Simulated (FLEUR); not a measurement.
## PtTe2: 7 runs along one coordinate

System: PtTe2 (3 atoms in the cell).
Method: Kohn-Sham DFT of a periodic cell, PBEsol, all-electron, no spin polarisation (FLEUR MaX-R8.1 (later development tree)).

The 7 runs differ only in the geometry, by an even scaling of the cell at fixed fractional positions. The structure derives from an entry of the Crystallography Open Database.

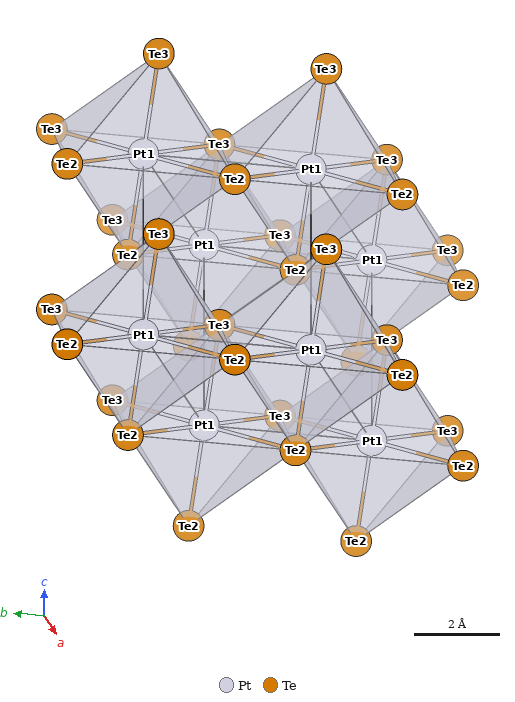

Figure 1. The structure of run 4 (polyhedral view of the cell of the calculation, seen at an oblique angle; polyhedra are completed across the faces of the cell; atoms are numbered from 1 in the order of the input). An atom can appear more than once, as a periodic image.

**Input of run 4**
```
<?xml version="1.0" encoding="UTF-8" standalone="no"?>
<fleurInput fleurInputVersion="0.39">
   <comment>
      Te2Pt                                                                                               
   </comment>
   <calculationSetup>
      <cutoffs Kmax="4.83" Gmax="15.0" GmaxXC="15.0" numbands="0"/>
      <scfLoop itmax="60" minDistance="0.00001" maxIterBroyd="15" imix="Anderson" alpha="0.05" precondParam="0.0" spinf="2.0" sdNocoIR="T"/>
      <coreElectrons ctail="T" frcor="F" kcrel="0" coretail_lmax="0"/>
      <xcFunctional name="PBEs" relativisticCorrections="F"/>
      <magnetism jspins="1"/>
      <soc l_soc="F" theta="0.0" phi="0.0" spav="F"/>
      <expertModes spex="0" secvar="F"/>
      <geometryOptimization l_f="F" forcealpha="1.0" forcemix="BFGS" epsdisp="0.00001" epsforce="0.00001"/>
      <ldaU l_linMix="F" mixParam="0.05" spinf="1.0"/>
   </calculationSetup>
   <cell>
      <bzIntegration valenceElectrons="62.0" mode="hist" fermiSmearingEnergy="0.00183747">
         <kPointListSelection listName="default-1"/>
         <!-- k-points included here -->
         <xi:include xmlns:xi="http://www.w3.org/2001/XInclude" href="kpts.xml"> </xi:include>
      </bzIntegration>
      <!-- symmetry operations included here -->
      <xi:include xmlns:xi="http://www.w3.org/2001/XInclude" href="sym.xml"> </xi:include>
      <bulkLattice scale="1.0">
         <bravaisMatrix>
            <row-1>    7.5778017596459994     0.0000000000000000     0.0000000000000000</row-1>
            <row-2>   -3.7889008798229997     6.5625688287419681     0.0000000000000000</row-2>
            <row-3>    0.0000000000000000     0.0000000000000000     9.8284655740445981</row-3>
         </bravaisMatrix>
      </bulkLattice>
   </cell>
   <atomSpecies>
      <species name="Platinum (Pt)" element="Pt" atomicNumber="78">
         <mtSphere radius="2.48" gridPoints="847" logIncrement="0.016"/>
         <atomicCutoffs lmax="10" lnonsphr="10"/>
         <electronConfig flipSpins="F">
            <coreConfig>(1s1/2) (2s1/2) (2p1/2) (2p3/2) (3s1/2) (3p1/2) (3p3/2) (4s1/2) (3d3/2) (3d5/2) (4p1/2) (4p3/2) (4d3/2) (4d5/2) (4f5/2) (4f7/2)</coreConfig>
            <valenceConfig>(5s1/2) (5p1/2) (5p3/2) (6s1/2) (5d3/2) (5d5/2)</valenceConfig>
            <stateOccupation state="(6s1/2)" spinUp="0.500000" spinDown="0.500000"/>
            <stateOccupation state="(5d3/2)" spinUp="1.800000" spinDown="1.800000"/>
            <stateOccupation state="(5d5/2)" spinUp="2.700000" spinDown="2.700000"/>
         </electronConfig>
         <energyParameters s="6" p="6" d="5" f="5"/>
         <lo type="SCLO" l="0" n="5" eDeriv="0"/>
         <lo type="SCLO" l="1" n="5" eDeriv="0"/>
         <lo type="SCLO" l="1" n="5" eDeriv="1"/>
         <lo type="SCLO" l="2" n="5" eDeriv="2"/>
         <lo type="SCLO" l="3" n="5" eDeriv="2"/>
      </species>
      <species name="Tellurium (Te)" element="Te" atomicNumber="52">
         <mtSphere radius="2.03" gridPoints="691" logIncrement="0.018"/>
         <atomicCutoffs lmax="8" lnonsphr="8"/>
         <electronConfig flipSpins="F">
            <coreConfig>(1s1/2) (2s1/2) (2p1/2) (2p3/2) (3s1/2) (3p1/2) (3p3/2) (4s1/2) (3d3/2) (3d5/2)</coreConfig>
            <valenceConfig>(4p1/2) (4p3/2) (5s1/2) (4d3/2) (4d5/2) (5p1/2) (5p3/2)</valenceConfig>
            <stateOccupation state="(5p1/2)" spinUp="0.666667" spinDown="0.666667"/>
            <stateOccupation state="(5p3/2)" spinUp="1.333333" spinDown="1.333333"/>
         </electronConfig>
         <energyParameters s="5" p="5" d="5" f="4"/>
         <lo type="SCLO" l="1" n="4" eDeriv="0"/>
         <lo type="SCLO" l="1" n="4" eDeriv="1"/>
         <lo type="SCLO" l="2" n="4" eDeriv="0"/>
         <lo type="SCLO" l="2" n="4" eDeriv="1"/>
         <lo type="SCLO" l="0" n="5" eDeriv="2"/>
         <lo type="SCLO" l="3" n="4" eDeriv="2"/>
      </species>
   </atomSpecies>
   <atomGroups>
      <atomGroup species="Platinum (Pt)">
         <relPos label="                   1">.0000000000 .0000000000 .0000000000</relPos>
         <force calculate="T" relaxXYZ="TTT"/>
      </atomGroup>
      <atomGroup species="Tellurium (Te)">
         <relPos label="                   2">-1.000/3.000 1.000/3.000 -1.000/4.000</relPos>
         <relPos label="                   3">1.000/3.000 -1.000/3.000 1.000/4.000</relPos>
         <force calculate="T" relaxXYZ="TTT"/>
      </atomGroup>
   </atomGroups>
   <output dos="F" band="F" slice="F">
      <checks vchk="F" cdinf="F"/>
      <bandDOS minEnergy="-.5*Htr" maxEnergy="0.5*Htr" sigma="0.015" storeEVData="T"/>
      <vacuumDOS vacdos="F" integ="F" star="F" nstars="0" locx1="0.0" locy1="0.0" locx2="0.0" locy2="0.0" nstm="0" tworkf="0.0"/>
      <unfoldingBand unfoldBand="F" supercellX="1" supercellY="1" supercellZ="1"/>
      <plotting iplot="0" polar="F">
         <plot TwoD="T" vec1="  1.0  0.0  0.0" vec2="  0.0  1.0  0.0" vec3="  0.0  0.0  1.0" zero="  0.0  0.0  0.0" file="plot"/>
      </plotting>
      <chargeDensitySlicing numkpt="0" minEigenval="0.0" maxEigenval="0.0" nnne="0" pallst="F"/>
      <specialOutput eonly="F"/>
      <moessbauerParams electricFieldGradient="T" isomerShift="T" coreHyperfine="T" valenceHyperfine="T"/>
      <magneticCircularDichroism mcd="F" energyLo="-10.0" energyUp="0.0"/>
   </output>
  <!-- We include the file relax.xml here to enable relaxations (see documentation) -->
  <xi:include xmlns:xi="http://www.w3.org/2001/XInclude" href="relax.xml"> <xi:fallback/> </xi:include>
</fleurInput>
```

Command:
```bash
inpgen -f crystal.txt -profile fastHighL; mpirun -n 4 fleur_MPI -pe_per_kpt 1
```

Run 6 has the same physical settings and fractional positions; its lattice vectors (Å) are:
```
   4.062769    0.000000    0.000000
  -2.031385    3.518461    0.000000
   0.000000    0.000000    5.269442
```

**Results, with one run withheld**

```tsv
run	volume per atom (Å³)	free energy per atom, from the lowest run given (meV)
1	22.694	83.90
2	23.177	49.66
3	23.660	24.87
4	24.143	8.68
5	24.626	0.00
6	25.108	?
7	25.591	2.21
```

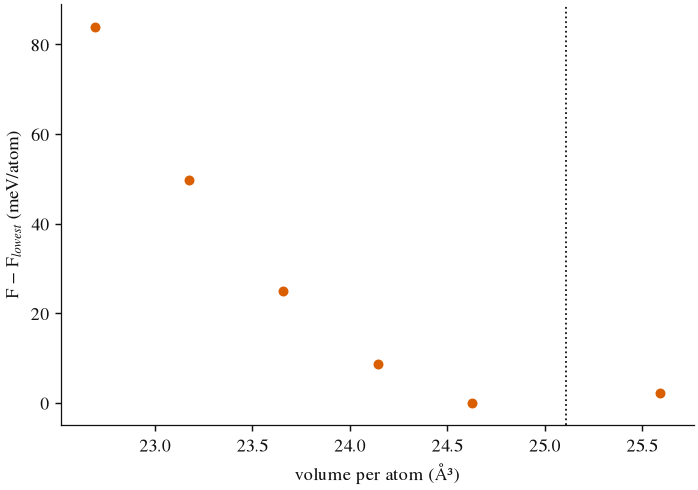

Figure 2. Free energy per atom of the runs given; the dotted line marks run 6.

Fit the runs given and predict run 6.

A cubic polynomial in V^(−2/3) (the Birch–Murnaghan form), fitted to the 6 runs given, misses them by at most 0.03 meV per atom. With x = V^(−2/3) − 0.12035 Å⁻², it reads F = 14.15 + 9503.9 x + 1.4139e+06 x² + 5.2363e+06 x³ (meV per atom). At run 6 it gives −1.90 meV per atom, and the run itself gives −1.93. The fit has its minimum at 25.012 Å³ per atom, where V d²F/dV² gives 106 GPa. Cell shape and fractional positions are held, so this is the stiffness under even scaling; the relaxed bulk modulus wasn't computed and can be far lower in a crystal of layers, chains or molecules like this one.

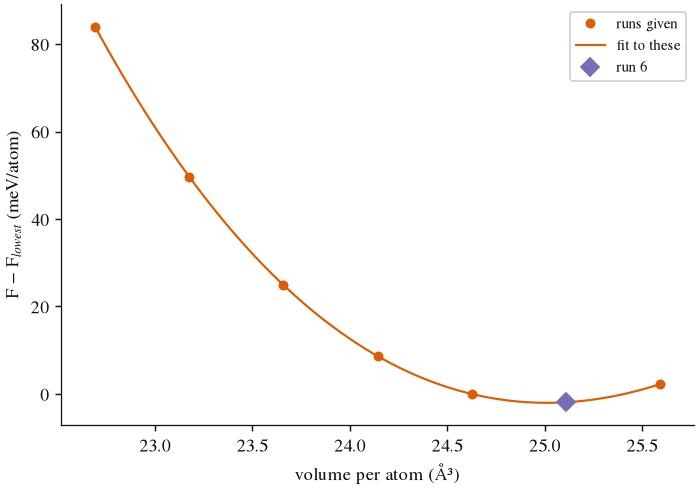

Figure 3. The fit and the withheld run.

**Output (run 6)**
```
Welcome to FLEUR        (www.flapw.de)
      MaX-Release 8.1          (www.max-centre.eu)

 ========== k-point set info ==========
 Selected k-point list: default-1
 k-point list type: mesh
 8 x 8 x 5
 Number of k points: 40

 ------------Calculation Setup---------------------------
 Number of MPI-tasks      :            4
 Number of PE/node        :            4
 Number of OMP-threads    :            1
 Using exactly            1  PE per kpt
 k-points in parallel     :            4
 pe's per k-point         :            1
 No of k-point loops      :           10
 Using exactly            1  PE per kpt
 Using exactly            1  PE per kpt
 Using exactly            1  PE per kpt
 Eigenvalue solver        :       lapack
 Number of basis functions:         1102
 Approximate size of matrices (H+S) per k-point:         0.018 GB
 --------------------------------------------------------

 Iteration:     1   Distance:      11.16127686 me/bohr^3

 Iteration:     2   Distance:       9.71950392 me/bohr^3

 Iteration:     3   Distance:       5.38757572 me/bohr^3

 Iteration:     4   Distance:       2.86204219 me/bohr^3

 Iteration:     5   Distance:       1.93939997 me/bohr^3

 Iteration:     6   Distance:       0.64100797 me/bohr^3

 Iteration:     7   Distance:       0.49318798 me/bohr^3

 Iteration:     8   Distance:       0.09736518 me/bohr^3

 Iteration:     9   Distance:       0.04852385 me/bohr^3

 Iteration:    10   Distance:       0.02299974 me/bohr^3

 Iteration:    11   Distance:       0.00508180 me/bohr^3

 Iteration:    12   Distance:       0.00732126 me/bohr^3

 Iteration:    13   Distance:       0.00135417 me/bohr^3

 Iteration:    14   Distance:       0.00024731 me/bohr^3

 Iteration:    15   Distance:       0.00026495 me/bohr^3

 Iteration:    16   Distance:       0.00020487 me/bohr^3

 Iteration:    17   Distance:       0.00008884 me/bohr^3

 Iteration:    18   Distance:       0.00003872 me/bohr^3

 Iteration:    19   Distance:       0.00001063 me/bohr^3

 Iteration:    20   Distance:       0.00000352 me/bohr^3

 ********************************************************************
 Run finished successfully
 Stop message:
   all done
 ********************************************************************
```

Notes: Spin–orbit coupling is left out, which matters for Pt.

Wall time of the runs with 3 atoms in the input: PBEsol equation of state (6 runs), 43 to 61 s each; PBEsol single point, 51 s. They ran on 4 MPI ranks of AMD EPYC 9R45 (Zen 5). Each time covers all that its run computed. The hosts were shared with other jobs, which can slow a run.
